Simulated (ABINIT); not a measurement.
System: C, space group C2/m (No. 12).

The given structure:
```yaml
crystal:
  lattice:
    - [2.11551, -1.22146, -0.01448]
    - [2.11551, 1.22146, -0.01448]
    - [-1.39526, 0.00000, 3.36017]
  atoms:
    - { symbol: C, position: [0.16663, 0.16663, 0.99988] }
    - { symbol: C, position: [0.83337, 0.83337, 0.00012] }
```

Calculation (ABINIT 10.8.3): plane-wave DFT, no spin polarisation; elastic constants in Voigt order on the axes of the given cell. Level: LDA.

- k mesh: 10×10×6
- occupations: fixed
- potentials: HGH LDA
- wave cutoff: 1442 eV
- program settings: cutoff over hint 1

What does the calculation give for the linear compressibility under hydrostatic pressure as a function of direction in the xy, xz and yz planes?

The linear compressibility is 0.725, 0.643 and 11 1/TPa along x, y and z. Over all directions E runs from 44 to 1083 GPa, a ratio of 24, a strong anisotropy. E is 1068 GPa along x, 1083 GPa along y and 90 GPa along z, and 63 GPa along the body diagonal x + y + z. The Hill averages are K = 194 GPa and G = 135 GPa; K/G = 1.44.

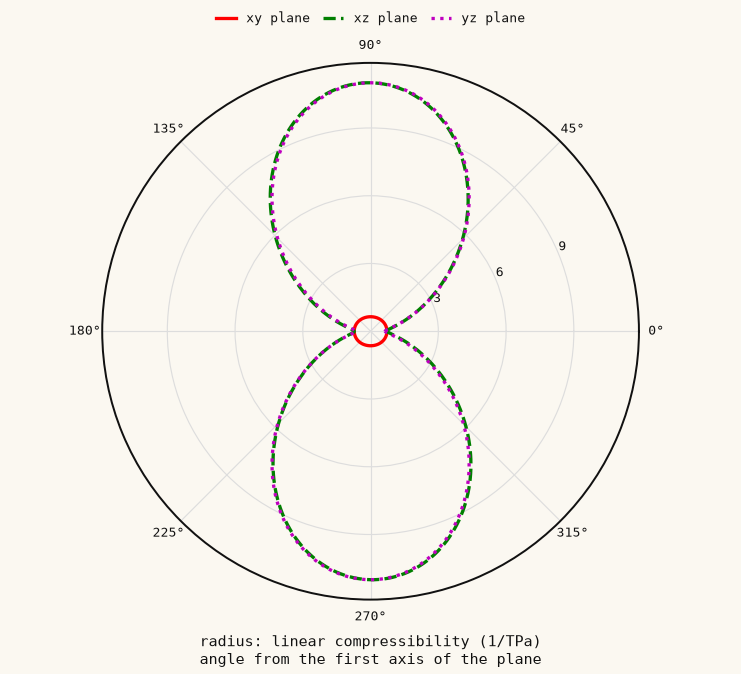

Cost: the LDA elastic-constant run behind this (2 atoms in its input) took 3 min on 4 MPI ranks of Intel Xeon Platinum 8488C (Sapphire Rapids). The host was shared with other jobs.
